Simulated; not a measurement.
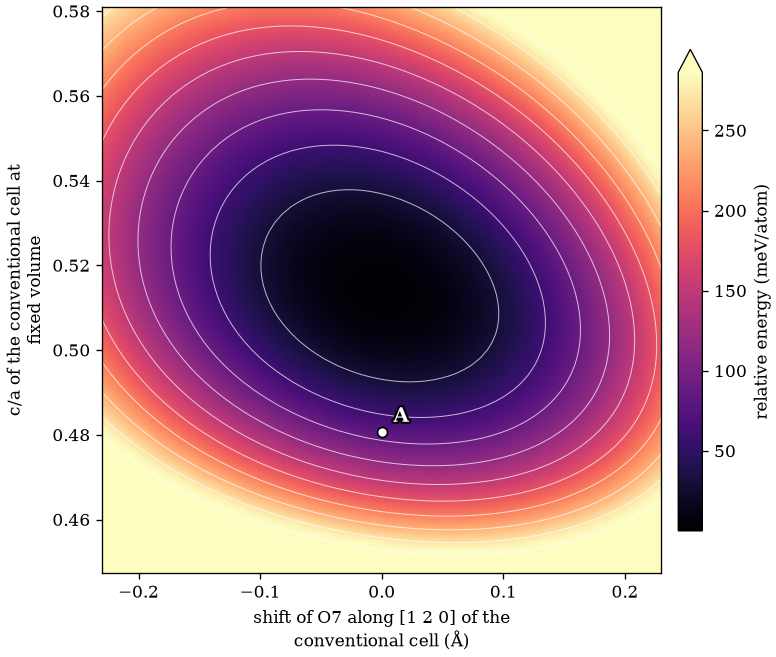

WO3 (P6/mmm, No. 191; 12 atoms in the cell). The energy is mapped over a free internal coordinate and the cell. First axis: shift of O7 along [1 2 0] of the conventional cell, Cartesian (0 1 0), its symmetry partners moved as symmetry demands (measured in the relaxed cell). Second axis: c/a of the conventional cell at fixed volume. Nothing is relaxed (all other coordinates fixed). Grid: 9 × 9 points. Points are written as (first, second). Energies: meV/atom, counted from the lowest grid point. Level of theory: DFT PBE, scalar-relativistic, plane waves, PAW. Settings: cutoff 520 eV, k-mesh 6×6×8 in the order of the run's cell vectors, gaussian smearing 0.05 eV, no spin polarisation.

Drawn: a smooth colour map with a few white contour lines, one colour for all values above the top of the scale, the point A. Between grid points the surface is interpolated.

### Which way does the force act at A, and how strong is it?

A, at (0.000 Å, 0.481), is not a stationary point. The computed force is 230 meV/atom for each Å towards larger values of the first coordinate and 5100 meV/atom for each unit towards larger values of the second coordinate.

PAW datasets: the set soft_1.

The run behind this (12 atoms in its input) took 13 min on 4 threads of Arm Neoverse V2. Command: `dft run input.yaml --threads 4 --pin off --max-ram 8192MiB --backend cpu --events-out ev --progress --plain --runs-dir out`. The host was shared with other jobs. The program was a development build.
